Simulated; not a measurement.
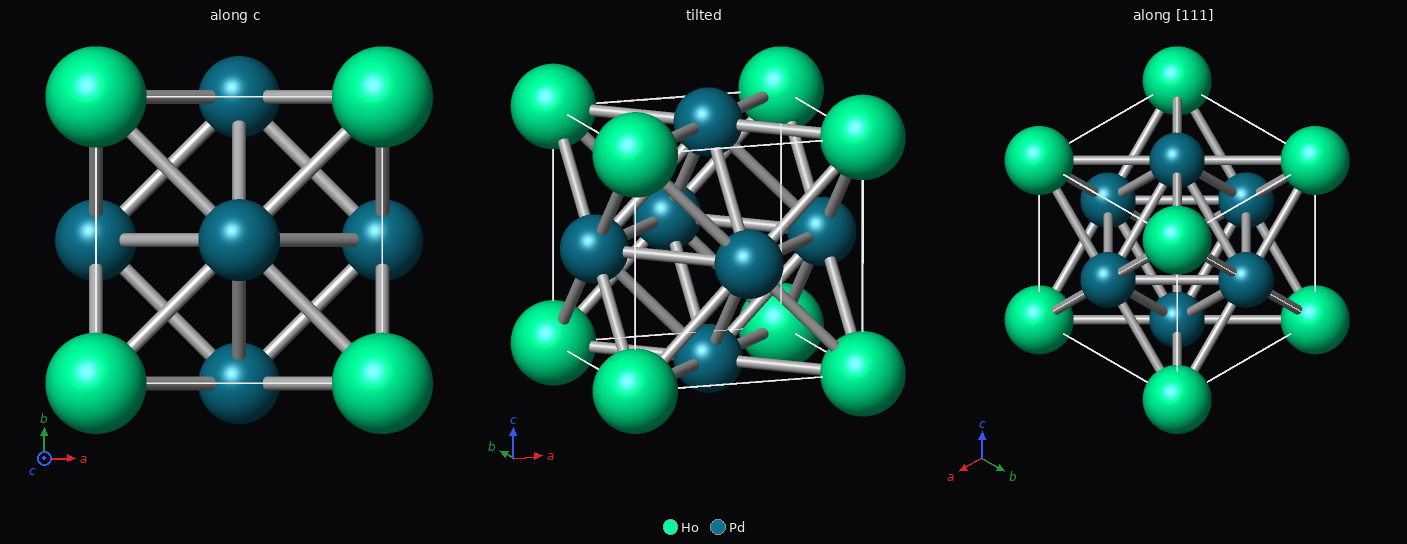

Crystal structure, ball-and-stick style, seen along the c axis, slightly off an axis and along [111]. Lines trace the edges of the conventional unit cell.

Pairs joined by sticks: Ho–Pd up to 3.22 Å, Pd–Pd up to 3.22 Å (cut-off distances).

What ratio of elements does the structure have?

Answer. HoPd3. The cell holds 1 Ho, 3 Pd, counting shared atoms by their share.

Give the crystal system and centring.

Answer. Primitive cubic.

Name the space group.

Answer. Pm-3m (No. 221), with Ho on 1a and Pd on 3c.

Identify the structure type.

Answer. Cu₃Au (L1₂) type.

Describe the bonded network.

Answer. The bonds build a three-dimensional framework.

The model was built from a structure as deposited in the Crystallography Open Database. Earlier steps of the study may have refined or changed the cell and positions. It went into a calculation with the program.

At this level of theory the cell isn't at rest (compressed, at 7 GPa), so its distances can differ from those at equilibrium, the more so the softer the solid.

The run behind this (4 atoms in its input) needed 43 s on 2 threads (processor not recorded). The program was a development build.
